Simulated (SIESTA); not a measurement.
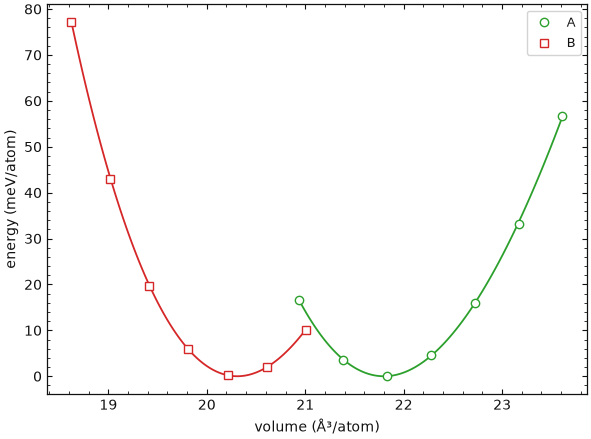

The figure compares two calculations of the energy against volume, each curve from its own zero. The first is for SnPt, space group P6_3/mmc (No. 194).

The cell holds 4 atoms.

Computed with SIESTA 5.4.2: DFT in numerical atomic orbitals with pseudopotentials, no spin polarisation; energies at scaled volumes of the given cell, shape and fractions fixed, counted from the fit's minimum, third-order Birch-Murnaghan fit. Level: PBEsol.

- k mesh: 8×8×5
- occupations: Fermi–Dirac
- smearing width: 0.05 eV
- potentials: PseudoDojo 0.4 standard, converted to PSML, two zetas on semicore shells
- program settings: basis DZP, mesh cutoff 800 Ry

In the second, Sn is replaced by Te on all its sites, which gives TePt in the same structure. The second calculation uses k mesh 7×7×5.

Which of A and B is the second calculation, and what did the change do?

A. The equilibrium volume rises from 20.31 to 21.80 Å³/atom (+7.3 %) and the bulk modulus falls from 147 to 143 GPa (−2.7 %).

For both, limits of the calculation: mulliken charges of long orbitals; short basis over semicore shells; spin-orbit coupling left out, heavy elements; the atomic fractions, and in a volume scan the shape, are frozen while scaling, which makes layered, chain and framework solids too stiff.

V0 and the bulk modulus come from third-order Birch–Murnaghan fits.

Of two timed runs behind this (PBEsol equation of state; inputs of 4 atoms), the shorter took 6 min of wall time and the longer 16 min, on one thread of AMD EPYC 9R45 (Zen 5) or Arm Neoverse V1. The hosts were shared with other jobs, which can slow a run.
